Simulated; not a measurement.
Consider LuAl3.

Space group Pm-3m. The cell comes from a database of computed structures, not from a measurement.

```cif
data_structure
_symmetry_space_group_name_H-M 'P 1'
_symmetry_Int_Tables_number 1
_cell_length_a 4.1685
_cell_length_b 4.1685
_cell_length_c 4.1685
_cell_angle_alpha 90.000
_cell_angle_beta 90.000
_cell_angle_gamma 90.000
_cell_volume 72.44
loop_
_atom_site_label
_atom_site_type_symbol
_atom_site_fract_x
_atom_site_fract_y
_atom_site_fract_z
_atom_site_occupancy
Lu1 Lu 0.00000 0.00000 0.00000 1
Al1 Al 0.00000 0.50000 0.50000 1
Al2 Al 0.50000 0.50000 0.00000 1
Al3 Al 0.50000 0.00000 0.50000 1
```

All numbers below come from an electronic-structure code, DFT PBE, scalar-relativistic, plane waves, PAW.

Which states lie at the band edges, or at the Fermi level if it is a metal?

The calculation finds no gap at the Fermi level. The states at the Fermi level: Al 3p (45 %), Lu 5d (40 %) and Al 3s (15 %) by Löwdin projection on a minimal orbital set; in space Al about 75 % and Lu about 25 %.

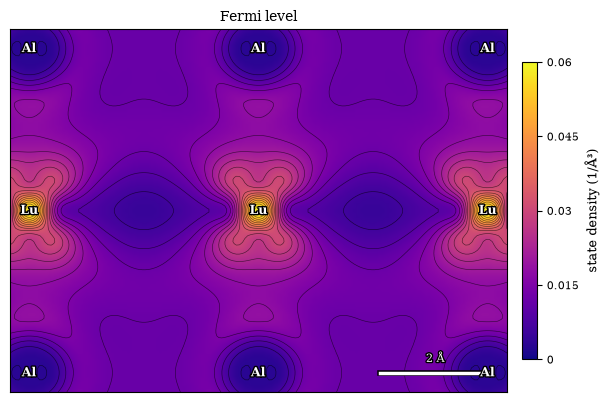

Computed densities of these states (window −0.25 to +0.25 eV about the Fermi level) on the (101) plane of the conventional cell.

In a PAW calculation such maps are meaningful between the atoms, not at the nuclei.

The run took 7.7 s on 1 thread of Arm Neoverse N1, with other jobs on the host, peak memory 0.35 GiB.
